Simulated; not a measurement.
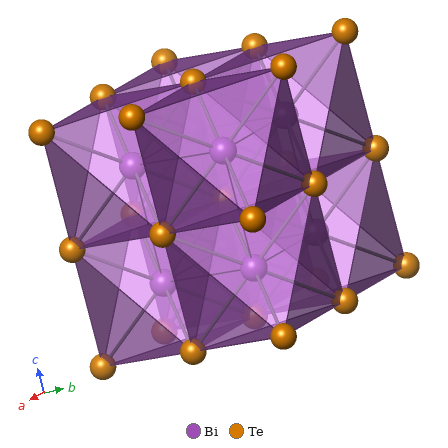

System: BiTe, space group Fm-3m (No. 225). The picture shows the cell.

Starting cell:
```
CELL_PARAMETERS angstrom
0.00000 3.19715 3.19715
3.19715 0.00000 3.19715
3.19715 3.19715 0.00000
ATOMIC_POSITIONS crystal
Bi 0.00000 0.00000 0.00000
Te 0.50000 0.50000 0.50000
```

Calculation: one atom of a crystal moved over a plane, all else fixed, by plane-wave density functional theory with PAW datasets, free energies less that of the undisturbed cell. Level: PBEsol, no spin polarisation.

- wave cutoff: 420 eV
- k mesh: 16×16×16
- occupations: Gaussian
- smearing width: 0.15 eV
- k shift: (0, 0, 0) (mesh steps)
- start: relaxed
- moved atom: 2
- direction 1: (0.7071, 0.7071, 0) (Cartesian unit vector)
- direction 2: (0, 0, 1) (Cartesian unit vector)

Predict the map of the energy change over displacement d2 and displacement d1. The grid: displacement d2 −0.45, −0.225, 0, 0.225, 0.45 Å; displacement d1 −0.45, −0.225, 0, 0.225, 0.45 Å.

At the origin the energy is lower than all eight neighbouring grid points, so a minimum lies at or close to the given structure. The energy change is least, 0.0000 eV/cell, at displacement d2 of 0 Å and displacement d1 of 0 Å, and largest, 0.5450 eV/cell, at displacement d2 of −0.45 Å and displacement d1 of −0.45 Å (and at equivalent points).

Energy change (eV/cell); rows displacement d1 (Å), columns displacement d2 (Å):
|  | −0.45 | −0.225 | 0 | 0.225 | 0.45 |
| --- | --- | --- | --- | --- | --- |
| −0.45 | 0.5450 | 0.3474 | 0.2952 | 0.3474 | 0.5450 |
| −0.225 | 0.4000 | 0.1483 | 0.0755 | 0.1483 | 0.4000 |
| 0 | 0.3507 | 0.0775 | 0.0000 | 0.0775 | 0.3507 |
| 0.225 | 0.4000 | 0.1483 | 0.0755 | 0.1483 | 0.4000 |
| 0.45 | 0.5450 | 0.3474 | 0.2952 | 0.3474 | 0.5450 |

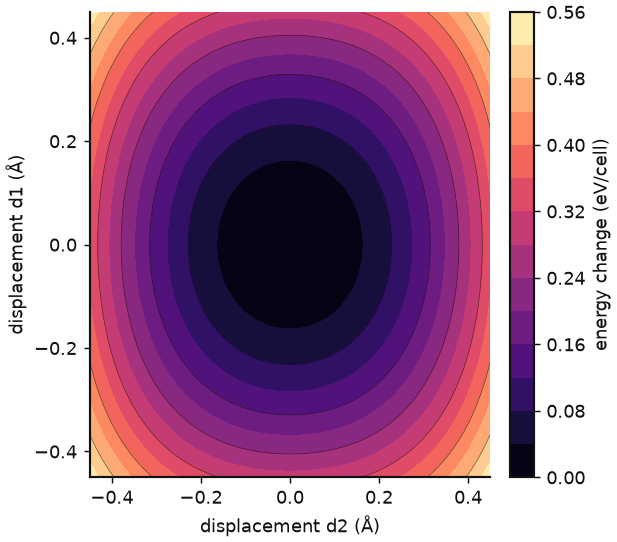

Time and hardware: 9 of the runs behind this (PBEsol single point; inputs of 2 atoms) took 4.4 to 39 s of wall time each (median 21 s), on 2 threads of Intel Xeon 6975P-C (Granite Rapids). Launch command: `dft run input.yaml --threads 2 --pin off --max-ram 5120MiB --backend cpu --events-out ev --progress --plain --runs-dir out`. The hosts were shared with other jobs. The program was a development build.
